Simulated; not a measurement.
The coordinates of a crystal:

```xyz
2
Lattice="3.0670 0.0000 0.0000 0.0000 3.0670 0.0000 0.0000 0.0000 3.0057" Properties=species:S:1:pos:R:3 pbc="T T T"
Ti    1.5335    1.5335    1.5028
Ru    0.0000    0.0000    0.0000
```

### Work out the structure from the coordinates.

Its composition is TiRu. Strictly the space group is P4/mmm (No. 123, within 0.01 Å). It is a distorted form of a primitive cubic structure, space group Pm-3m (No. 221) within 0.25 Å: caesium chloride (CsCl, B2) type. The cell has 2 atoms, namely 1 Ti, 1 Ru.

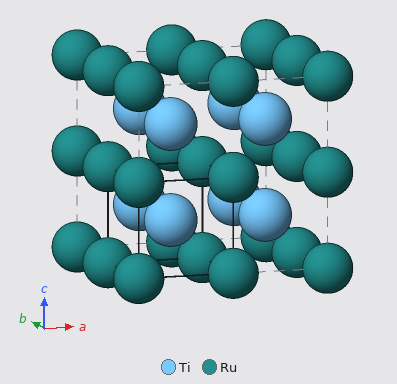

The figure gives a spheres-only picture of the atoms, viewed slightly off an axis. The picture spans 2×2×2 cells, one unit cell being drawn with solid lines. Colours: titanium blue, ruthenium teal.

The initial geometry was a structure as deposited in the Crystallography Open Database. The cell was then strained or its atoms displaced on purpose. It went into a calculation with the program.

Time and hardware: the run behind this (2 atoms in its input) needed 18 s of wall time on one thread of Arm Neoverse V2, with a peak memory of 0.64 GiB. The host was shared, so the time is rough. The program was a development build.
